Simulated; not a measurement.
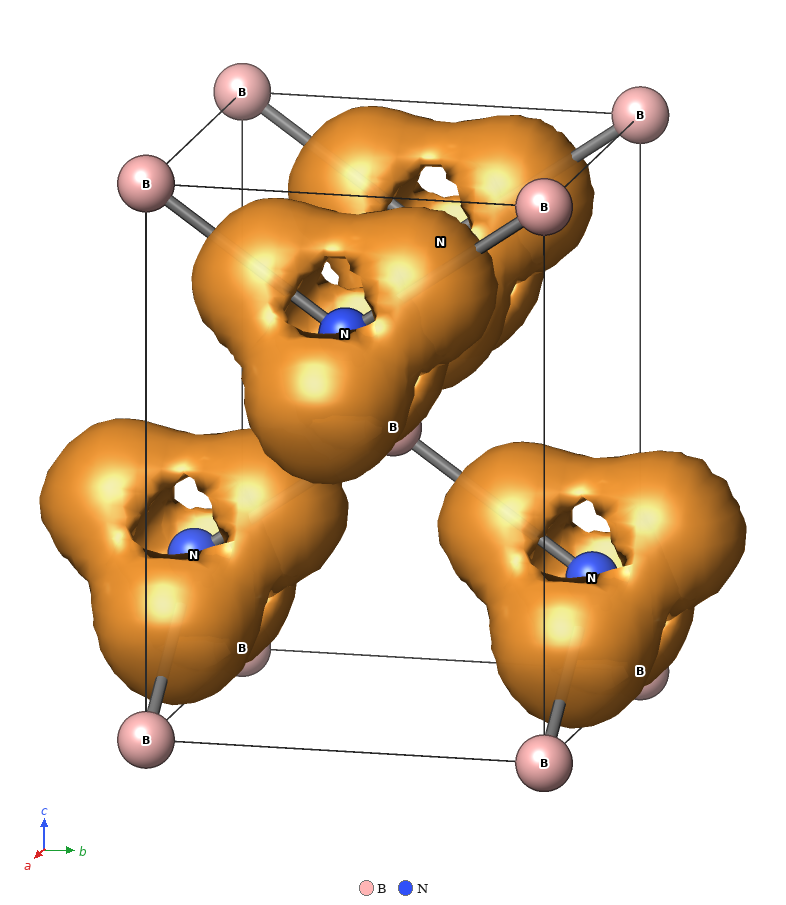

Figure 1: BN. Isosurface of the ELF at 0.75 (orange), seen slightly off an axis. Core shells and regions of very low density are left out. Sticks mark near contacts.

Space group Imm2; started from the measured structure prototype, which need not be the ambient phase; changed on purpose from its base cell (shear xy strain +2.6%).

Method: DFT, r2SCAN, plane waves, PAW.

Core electrons are frozen (PAW), and the valence fields are smoothed inside the atomic spheres.

```xyz
4
Lattice="-1.7812 1.7812 0.0000 1.8285 1.8285 0.0000 0.0000 0.0000 -3.6096" Properties=species:S:1:pos:R:3 pbc="T T T"
B     0.0000    0.0000   -3.6092
B     0.0236    1.8048   -1.8044
N     0.9142    0.9142   -2.7077
N    -0.8906    0.8906   -0.9028
```

**Identify the bonds, lone pairs and shells in this picture.**

The surface consists of two regions on N in which the atom's valence shell and bonds are merged, counted in one cell of 4 atoms. Any copies at cell faces, edges or corners count once.

Values along some short contacts:
B–N (1.55 Å): the ELF peaks at about 0.95 between the atoms; a shared but strongly polarised pair.

The r2SCAN single point behind this (2 atoms in its input) took 2.6 s (wall time) on 4 threads of Arm Neoverse V1, with a peak memory of 0.36 GiB. The command was `dft run input.yaml --threads 4 --pin off --max-ram 5529MiB --backend cpu --events-out ev --progress --plain --runs-dir out`. The host was shared with other jobs. The program was a development build.
